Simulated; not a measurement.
YOF

The calculation's input:

```
crystal:
  lattice:
    - [3.3435743669, -1.935947505, -0.2474207234]
    - [3.3435743669, 1.935947505, -0.2474207234]
    - [-1.7320218754, 0.0, 6.344647384]
  atoms:
    - { symbol: "Y", position: [0.7592063158, 0.7592063158, 0.777537465] }
    - { symbol: "Y", position: [0.2407936842, 0.2407936842, 0.222462535] }
    - { symbol: O, position: [0.1218064811, 0.1218064811, 0.8654186992] }
    - { symbol: O, position: [0.8781935189, 0.8781935189, 0.1345813008] }
    - { symbol: F, position: [0.3700664244, 0.3700664244, 0.6102093622] }
    - { symbol: F, position: [0.6299335756, 0.6299335756, 0.3897906378] }
basis:
  ecutwfc: 420
kpoints:
  mp_grid: { grid: [12, 12, 8] }
hamiltonian:
  xc: pbe
scf:
  occupations: { method: gaussian, width: 0.05 }
output:
  forces: true
  stress: true
  eigenvalues: true
  write_density: true
  write_potential: true
  elf: true
  volumetric_format: npy
```

Command:

```sh
dft run input.yaml --threads 1 --pin off --max-ram 2560MiB --backend cpu --events-out ev --progress --plain --runs-dir out
```

Below, planes, directions and counts refer to the conventional cell (a = 6.71 Å, b = 3.87 Å, c = 6.58 Å, α = 90.00°, β = 109.50°, γ = 90.00°).

Space group C2/m; a cell that goes back to a database of computed crystals (as listed there, or changed since), not necessarily the ambient phase.

Theory: DFT PBE, scalar-relativistic, plane waves, PAW.

Core electrons are frozen (PAW), and the valence fields are smoothed inside the atomic spheres.

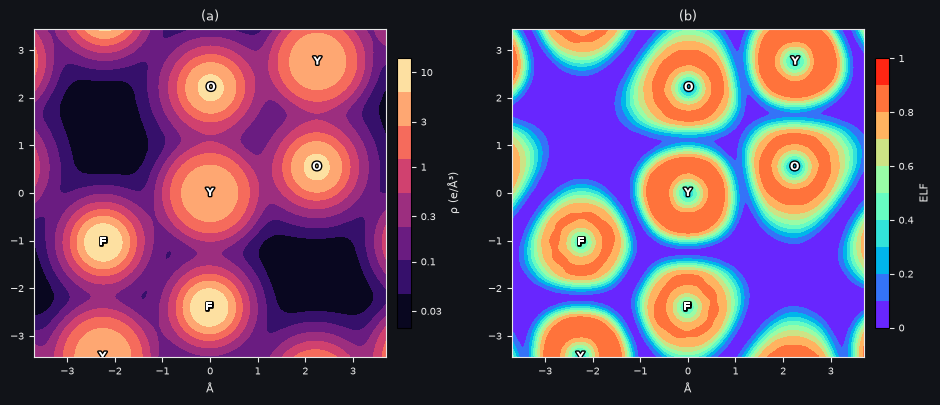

Figure 1. (a) valence pseudo-density; (b) ELF on the (010) plane of the conventional cell.

Question: Read the bonding off the picture.

Answer: The plane passes through Y, O and F nuclei.
Y–O (2.21 Å): ρ at the midpoint is about 0.51 e/Å³; the ELF peaks at about 0.85 in the valence shell of O, 0.6 Å from its nucleus, and drops to about 0.15 between the two atoms: a largely ionic contact.
Y–F (2.40 Å): ρ at the midpoint is about 0.28 e/Å³; the ELF is about 0.05 at the midpoint; a largely ionic contact.
Y–O (2.30 Å): ρ is about 0.41 e/Å³ halfway; the ELF peaks at about 0.85 in the valence shell of O, 0.6 Å from its nucleus, and drops to about 0.15 between the two atoms: a closed-shell, largely ionic contact.
Y–F (2.47 Å): ρ at the midpoint is about 0.23 e/Å³; the ELF is about 0.05 at the midpoint: a closed-shell, largely ionic contact.
Between the atoms the lowest density in this plane is 0.01 e/Å³.
The features right at Y lie inside the PAW spheres, where the map follows smoothed inner orbitals and isn't to be read closely.

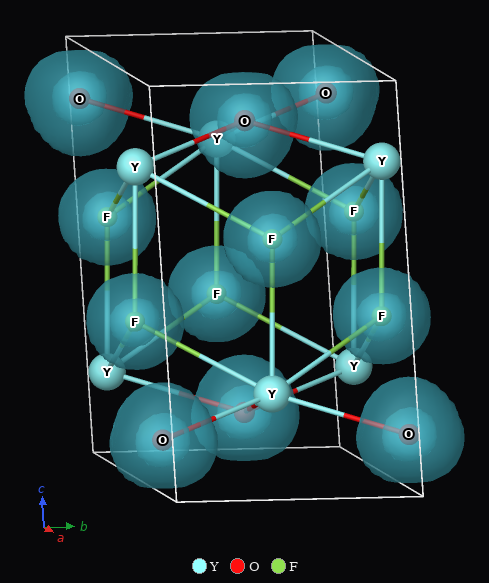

Figure 2. Isosurface of the electron localisation function at 0.75 (cyan), seen slightly off an axis. Core shells and regions of very low density are left out. Sticks mark near contacts.

Question: Describe the localisation domains.

Answer: The ELF exceeds this value in four regions wrapped around F (the valence shell of each) and four regions wrapped around O (the valence shell of each), counted in one cell of 12 atoms. Regions shared between cells count once.

Question: Metal or insulator at this level of theory?

Answer: It is gapped, with a Kohn–Sham gap of 4.9 eV at the computed k-points, an upper bound to the gap of this method.

Timing: the PBE single point behind this (6 atoms in its input) needed 23 s of wall time on one thread of Intel Xeon 6975P-C (Granite Rapids), with a peak memory of 0.78 GiB. The host was shared, so the time is rough. The program was a development build.
